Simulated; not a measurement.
A periodic structure is given below.

```cif
data_structure
_symmetry_space_group_name_H-M 'P 1'
_symmetry_Int_Tables_number 1
_cell_length_a 4.3226
_cell_length_b 4.3226
_cell_length_c 6.8409
_cell_angle_alpha 90.000
_cell_angle_beta 90.000
_cell_angle_gamma 120.000
_cell_volume 110.70
loop_
_atom_site_label
_atom_site_type_symbol
_atom_site_fract_x
_atom_site_fract_y
_atom_site_fract_z
_atom_site_occupancy
Al1 Al 0.33333 0.66667 0.00068 1
Al2 Al 0.66667 0.33333 0.50068 1
As1 As 0.33333 0.66667 0.37532 1
As2 As 0.66667 0.33333 0.87532 1
```

**Summarise the structure in words.**

Its composition is AlAs. The symmetry is that of P6_3mc (No. 186), on a primitive hexagonal lattice. Among the common structure types it is wurtzite. Cell content 2 Al, 2 As; Z = 2. The Al atoms are each bonded to four As in a tetrahedral arrangement at 2.56 to 2.64 Å. Each As atom has four Al in a tetrahedral arrangement at 2.56 to 2.64 Å around it. The bonds build a three-dimensional framework.

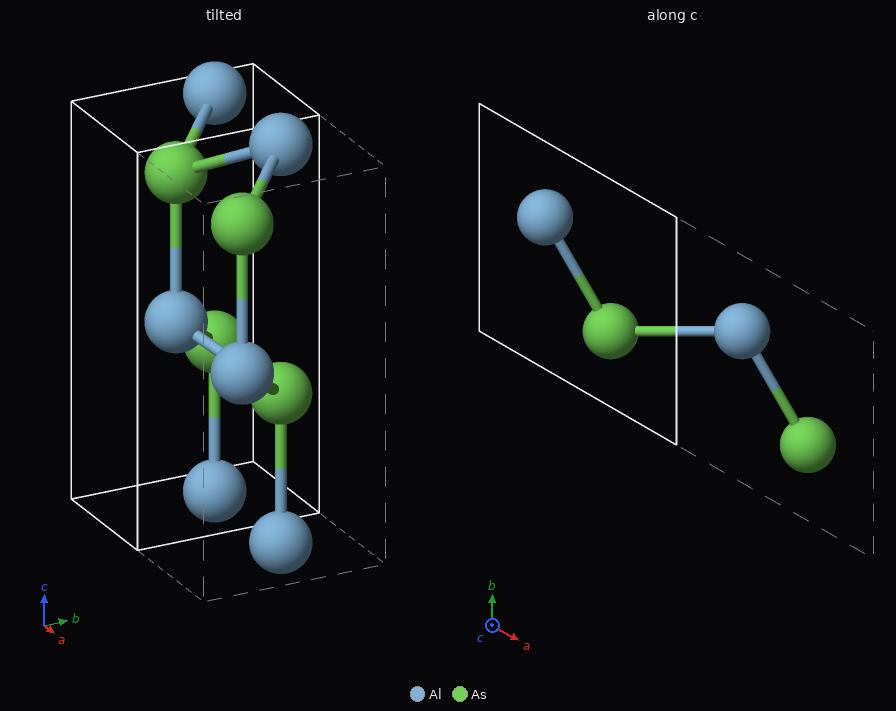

This ball-and-stick model is shown slightly off an axis and along the c axis. One conventional unit cell is drawn solid; the view covers 2×1×1 cells.

Origin of the cell: a structure listed in the Materials Project. The cell was then strained or its atoms displaced on purpose. It was the input of a calculation with the program.

At this level of theory the cell isn't at rest (stretched, at -10 GPa), so its distances can differ from those at equilibrium, the more so the softer the solid.

Cost: the LDA single point behind this (4 atoms in its input) took 33 s (wall time) on one thread of Intel Xeon at 2.5 GHz (Skylake/Cascade Lake), with a peak memory of 0.41 GiB. Launch command: `dft run input.yaml --threads 1 --pin off --max-ram 2560MiB --backend cpu --events-out ev --progress --plain --runs-dir out`. The host was shared with other jobs. The program was a development build.
